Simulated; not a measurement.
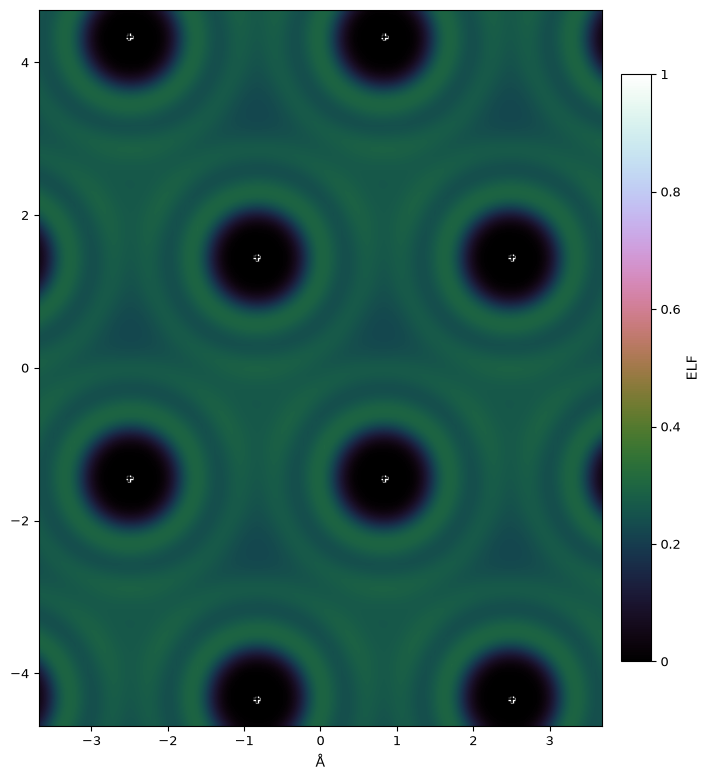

The ELF on a plane through atoms (crosses mark nuclei in the plane).

Theory: Kohn-Sham DFT of a periodic cell, PBEsol, built-in PAW.

Candidates:
A. CrN, a = 2.93 Å, b = 2.93 Å, c = 4.13 Å, α = 90.00°, β = 90.00°, γ = 90.00°. Space group P4/nmm; a cell that goes back to a database of computed crystals (as listed there, or changed since), not necessarily the ambient phase; not relaxed (largest force 0.3 eV/Å); computed pressure about −14 GPa in this cell; spin-polarised.
B. In, a = 3.34 Å, b = 3.34 Å, c = 24.62 Å, α = 90.00°, β = 90.00°, γ = 120.00°. Space group R-3m; a cell that goes back to a database of computed crystals (as listed there, or changed since), not necessarily the ambient phase.

> Which system is this?

Candidate B: In on the (001) plane of the conventional cell, which holds In. In–In (3.34 Å): the ELF is about 0.25 at the midpoint (no shared electron pair shows on this line).

Wall times: PBEsol band structure (3 atoms), 4 s on 2 threads of Arm Neoverse V2; PBEsol single point (4 atoms), 12 s on 2 threads of Arm Neoverse V1. This isn't a like-for-like benchmark. The hosts were shared, so the times are rough. The program was a development build.
